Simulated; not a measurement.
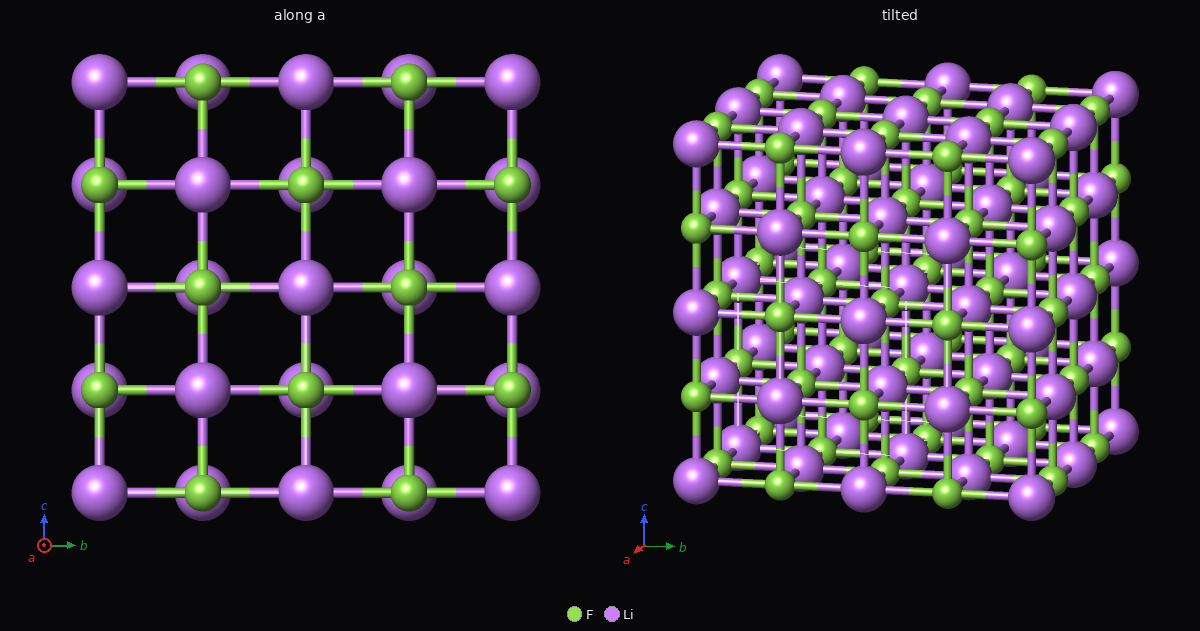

Crystal structure, ball-and-stick style, seen along the a axis and slightly off an axis. Solid lines give the drawn cell (a repeat of the simulation cell), repeated here 2×2×2 times.

LiF, a = 4.03 Å, b = 4.05 Å, c = 4.03 Å, α = 90.00°, β = 90.00°, γ = 90.00°.

Method: DFT r2SCAN, scalar-relativistic, plane waves, PAW; a 500 eV plane-wave basis, k-points about 0.27 Å⁻¹ apart, Gaussian smearing of 0.05 eV, no spin polarisation.

Q: Does it come out as a metal, or with a gap?

A: An insulator at this level, with a gap of 10.01 eV on the k-mesh (the true edges may lie between mesh points, so the gap can be somewhat smaller).

Q: What is the computed pressure?

A: The computed pressure is -2.4 GPa (stretched: it would shrink).

The starting point was a structure as deposited in the Crystallography Open Database. The cell was then strained or its atoms displaced on purpose. It was run through an electronic-structure code as a DFT input.

Time and hardware: the r2SCAN single point behind this (2 atoms in its input) needed 2.2 s of wall time on one thread of virtual AMD Turin (Zen 5), with a peak memory of 0.38 GiB. The host was shared with other jobs. The program was a development build.
